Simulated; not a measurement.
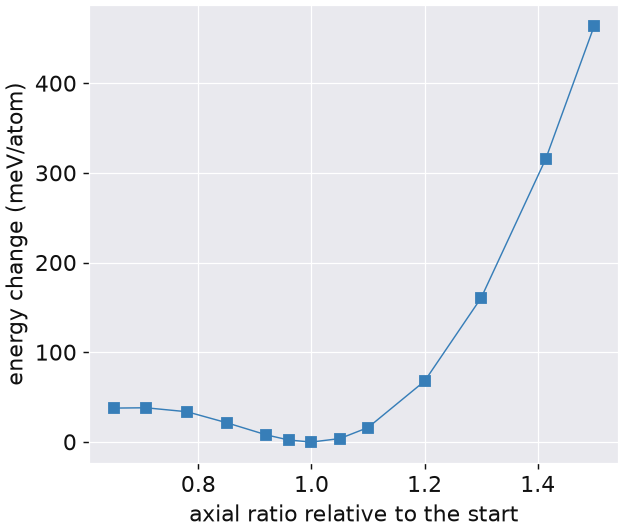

How it was computed, with an electronic-structure code: deformation of a crystal at fixed volume, lengths along the axis scaled against those across it, fractional coordinates fixed, by plane-wave density functional theory with PAW datasets, free energies less that of the undisturbed cell; scalar-relativistic. Level: PBEsol, no spin polarisation.

wave cutoff 420 eV; k mesh 24×24×24; occupations Gaussian; smearing width 0.15 eV; k shift (0, 0, 0) (mesh steps); start as given; path tetragonal; axis direction (0, 0, 1) (Cartesian unit vector).

Structure:
```
CELL_PARAMETERS angstrom
0.00000 1.80750 1.80750
1.80750 0.00000 1.80750
1.80750 1.80750 0.00000
ATOMIC_POSITIONS crystal
Cu 0.00000 0.00000 0.00000
```

Figure. Energy change against relative axial ratio for Cu, space group Fm-3m (No. 225).

The energy change is 38 meV/atom at relative axial ratio 0.650 and 464 meV/atom at 1.500; the lowest computed point is at relative axial ratio 1.000 (0 meV/atom).

Limits of the calculation: reference crystal is not relaxed.

Time and hardware: 11 of the runs behind this (PBEsol single point) took 3.1 to 13 s of wall time each (median 10 s), on one thread of Arm Neoverse V1 or Arm Neoverse V2. The hosts were shared, so the times are rough. The program was a development build.
